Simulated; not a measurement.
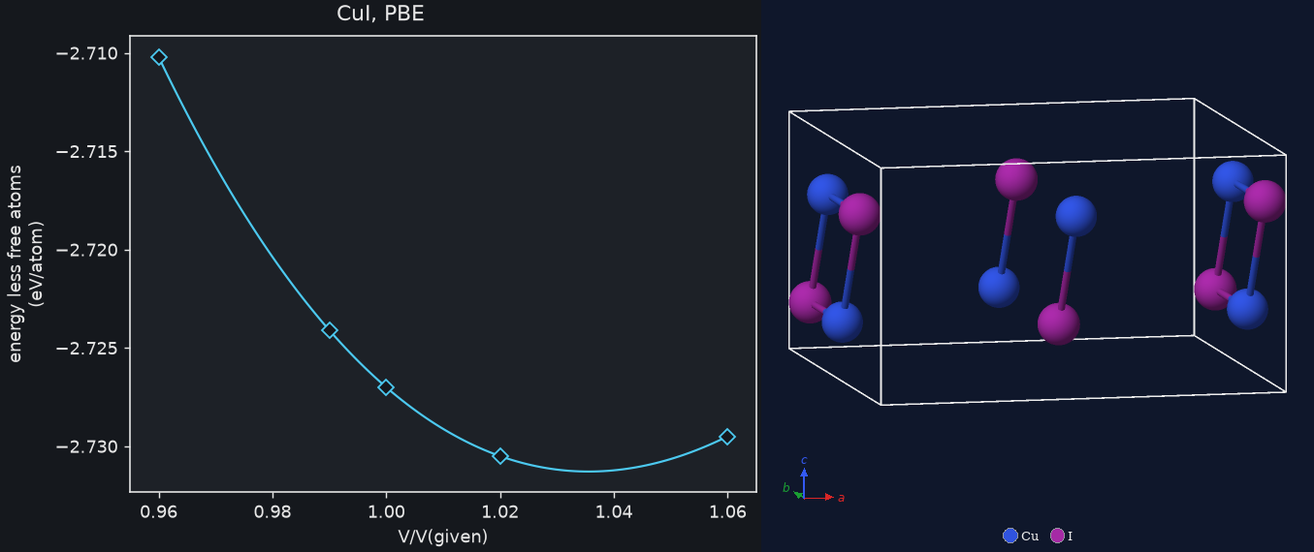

The figure shows the energy less free atoms against V/V(given) for CuI, space group Cmcm (No. 63). The conventional cell is drawn beside the plot.

Starting cell:
```xyz
4
Lattice="3.7332 -3.7111 0.0000 3.7332 3.7111 0.0000 0.0000 0.0000 4.3070" Properties=species:S:1:pos:R:3 pbc="T T T"
Cu    3.7332    0.5905    3.2302
Cu    3.7332   -0.5905    1.0767
I     3.7332   -2.0043    3.2302
I     3.7332    2.0043    1.0767
```

How it was computed, with an electronic-structure code: periodic Kohn-Sham DFT of a crystal at fixed atoms, scaled to the stated factor times the given cell; pressure positive in compression, energy less spherical unpolarised free atoms. Level: PBE.

| setting | value |
| --- | --- |
| method | all-electron LAPW |
| relativity | scalar |
| k mesh | 5×5×6 |
| occupations | Fermi–Dirac |
| smearing width | 0.02 eV |
| basis error target | 0.5 (meV/atom) |
| nucleus | Gaussian |

V(given) is 29.83 Å³/atom.

From this curve and the settings, what does the calculation give for the pressure at the same points?

The pressure falls from 3.234 GPa at V/V(given) 0.96 to −0.770 GPa at 1.06, and changes sign near 1.04.

```
V/V(given)  pressure (GPa)
      0.96           3.234
      0.99           1.778
      1.00           1.347
      1.02           0.557
      1.06          -0.770
```

Caveats: no spin-orbit coupling on heavy atoms; shape and atomic fractions are frozen while scaling, which makes layered, chain and framework solids too stiff.

Time and hardware: 5 timed runs behind this (inputs of 4 atoms) needed 97 s to 2.3 min of wall time each (median 2 min), on one thread of Intel Xeon Platinum 8375C (Ice Lake) or Intel Xeon Platinum 8488C (Sapphire Rapids). Launch command: `dft run input.yaml --threads 1 --pin off --max-ram 4096MiB --backend cpu --events-out ev --progress --plain --runs-dir out`. The hosts were shared, and the program was a development build.
